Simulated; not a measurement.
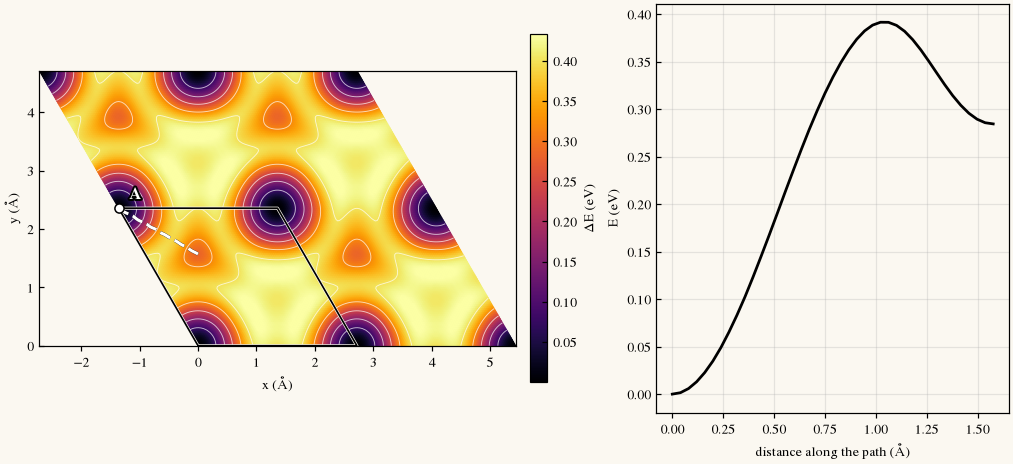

Cl on a Ru(001) slab cut from the P6_3/mmc phase, its upper half relaxed before the scan (5 atoms of substrate and one adsorbate in a 1 × 1 cell). 
- Cl is moved over the surface cell; relaxed at each place: the height of the adsorbate's atoms; substrate rigid; the origin of the map has the adsorbate above Ru5.
- Places are given modulo a cell vector. The map is drawn in real space over the plane of the surface.
- Grid: 6 × 6 points; 10 points were computed and 26 follow by symmetry.
- Energies: eV, counted from the lowest grid point.
- With one adsorbate in each 1 × 1 cell, its nearest image is 2.7 Å away, so neighbouring adsorbates interact.
- These are results of DFT PBE, scalar-relativistic, plane waves, PAW, not measurements. Settings: cutoff 420 eV, k-mesh 12×12×1, gaussian smearing 0.1 eV, no spin polarisation.

The picture shows a smooth colour map with a few white contour lines, a line along the lowest path, the outline of one cell of the 2 × 2 shown, the energy along the path at the right, the start A. Between grid points the surface is interpolated.

Question: Describe the path and its barrier.

Answer: The easiest path leads from the well at the top site over a surface Ru atom, (0/6, 0/6) of the cell vectors to the well at a threefold hollow, (2/6, 4/6) of the cell vectors, about 0.28 eV higher. Its highest point lies about 0.39 eV above the bottom of the first well on the interpolated surface, at about (0.22, 0.78) of the cell vectors. Seen from the upper well the barrier is about 0.11 eV. This is the barrier on the constrained surface; relaxing the other coordinates would change it.

PAW datasets: the set soft_1.

The run behind this (6 atoms in its input) took 22 min (wall time) on 2 threads of Arm Neoverse N1. Launch command: `dft run input.yaml --threads 2 --pin off --max-ram 6144MiB --backend cpu --events-out ev --progress --plain --runs-dir out`. The host was shared, and the program was a development build.
